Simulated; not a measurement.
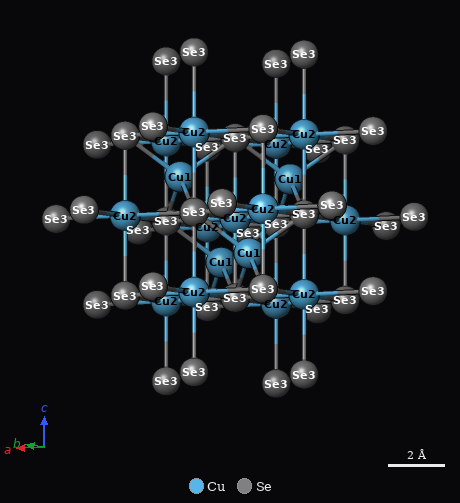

The starting point is a crystal of Cu₂Se (built on the measured structure type) at its r2SCAN-relaxed geometry. A ball-and-stick model of the conventional cell (4 times the calculation's cell), seen from a free direction. Lengths and directions refer to the drawn axes.

Computed with DFT, HSE06, plane waves, PAW. (plane-wave cutoff 420 eV; k-point mesh 6 × 6 × 6; occupations fermi dirac; smearing width 0.02 eV; no spin polarisation)

Change: All lengths are scaled by +4.7 % (volume +14.9 %). The atoms were relaxed with r2SCAN under that strain, and this is a single point on that geometry.

> Predict the response.

The energy rises by 51.8 meV per atom. The pressure goes from 2.0 to −7.7 GPa. All forces vanish by symmetry. Both are metals. Some distances before and after: Cu–Se 2.870 → 3.006 Å, Cu–Se 2.485 → 2.603 Å. The space group stays F-43m (No. 216).

The changed structure in the same view:

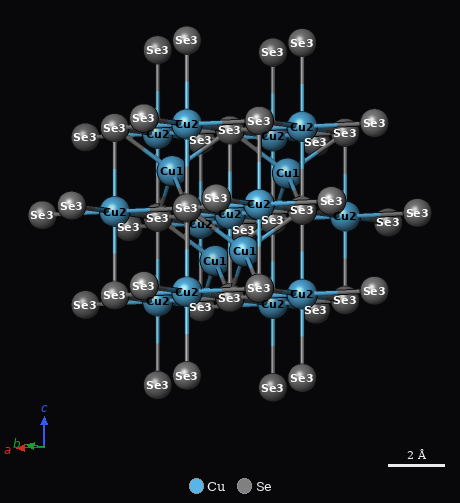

Of two timed runs behind this (HSE06 single point; inputs of 3 atoms), the shorter took 80 s of wall time and the longer 97 s, on 4 threads of Intel Xeon Platinum 8259CL (Skylake/Cascade Lake). The hosts were shared, and the program was a development build.
